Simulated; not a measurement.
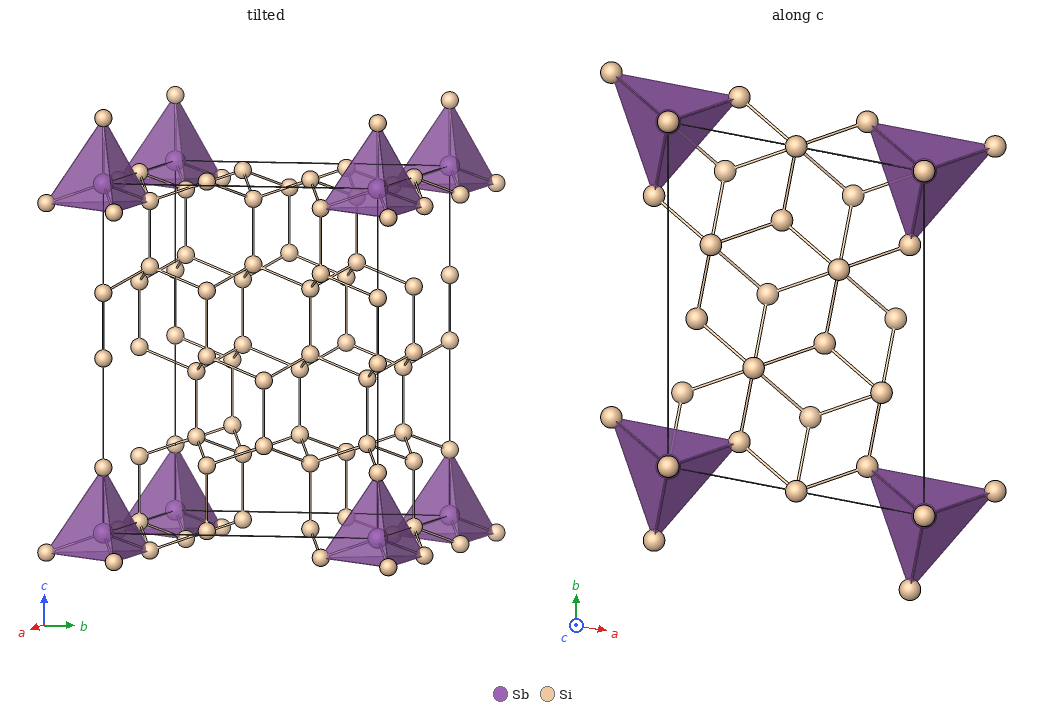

Structure drawing (polyhedral), viewed slightly off an axis and along the c axis. Lines trace the edges of the cell (the run's own, in a reduced setting). A few atoms beyond the faces are included.

The composition is Si$_{47}$Sb.

### How many neighbours does Sb have, and of what kind?

Each Sb has four Si in a tetrahedral arrangement.

### Is the bonded network molecular, chain-like, layered or three-dimensional?

The bonds build a three-dimensional framework.

### Name the polyhedra and say how they connect.

The polyhedra are SbSi4 tetrahedra; they share no atoms with one another.

It goes back to a structure as deposited in the Crystallography Open Database, repeated into a supercell with a point defect put in. Earlier steps of the study may have refined or changed the cell and positions. A calculation with the program used it as input.

At this level of theory the cell isn't at rest (compressed, at 5 GPa and force components up to 3.1 eV/Å), so its distances can differ from those at equilibrium, the more so the softer the solid.

Cost: the run behind this (48 atoms in its input) took 97 s (wall time) on one thread of Intel Xeon 6975P-C (Granite Rapids). Command: `dft run input.yaml --threads 1 --pin off --max-ram 3072MiB --backend cpu --events-out ev --progress --plain --runs-dir out`. The host was shared, and the program was a development build.
